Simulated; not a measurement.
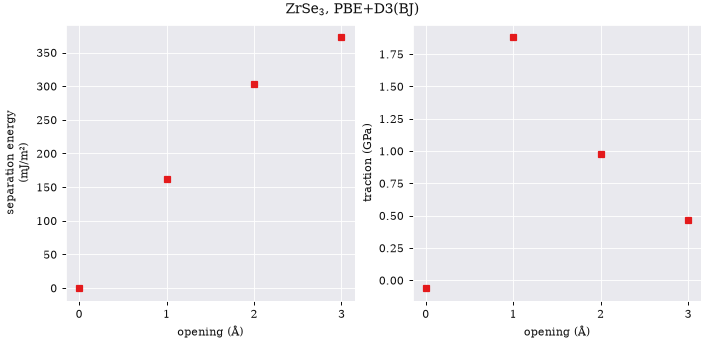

The plot gives the computed separation energy and traction against opening for ZrSe₃, space group P2_1/m (No. 11).

The given structure:
```
CELL_PARAMETERS angstrom
-5.34547 0.00000 -0.01275
0.00000 -3.71839 0.00000
-1.19671 0.00000 9.26306
ATOMIC_POSITIONS crystal
Zr 0.28519 0.75000 0.33900
Zr 0.71481 0.25000 0.66100
Se 0.10721 0.25000 0.16011
Se 0.89279 0.75000 0.83989
Se 0.55305 0.25000 0.17051
Se 0.44695 0.75000 0.82949
Se 0.23693 0.25000 0.55617
Se 0.76307 0.75000 0.44383
```

Method: rigid opening of a crystal across a plane by lengthening cell vector c along the normal, one cut a cell, unrelaxed, by plane-wave density functional theory with PAW datasets, free energies less that of the undisturbed cell; scalar-relativistic. Level: PBE with D3(BJ), no spin polarisation.

wave cutoff 420 eV; k mesh 7×10×4; occupations Gaussian; smearing width 0.15 eV; k shift (0, 0, 0) (mesh steps); start relaxed; height of the cut 0 (fraction of cell vector c).

The point at opening 0.5 Å is left out of the plot. What does the calculation give there?

| opening (Å) | separation energy (mJ/m²) | traction (GPa) |
| --- | --- | --- |
| 0.5 | 62.2 | 1.95 |

Caveats: odd k mesh can miss points on the zone edge.

Time and hardware: 5 of the runs behind this (PBE+D3(BJ) single point; inputs of 8 atoms) took 25 to 31 s of wall time each (median 26 s), on 2 threads of AMD EPYC 7B13 (Zen 3). Launch command: `dft run input.yaml --threads 2 --pin off --max-ram 5120MiB --backend cpu --events-out ev --progress --plain --runs-dir out`. The hosts were shared, so the times are rough. The program was a development build.
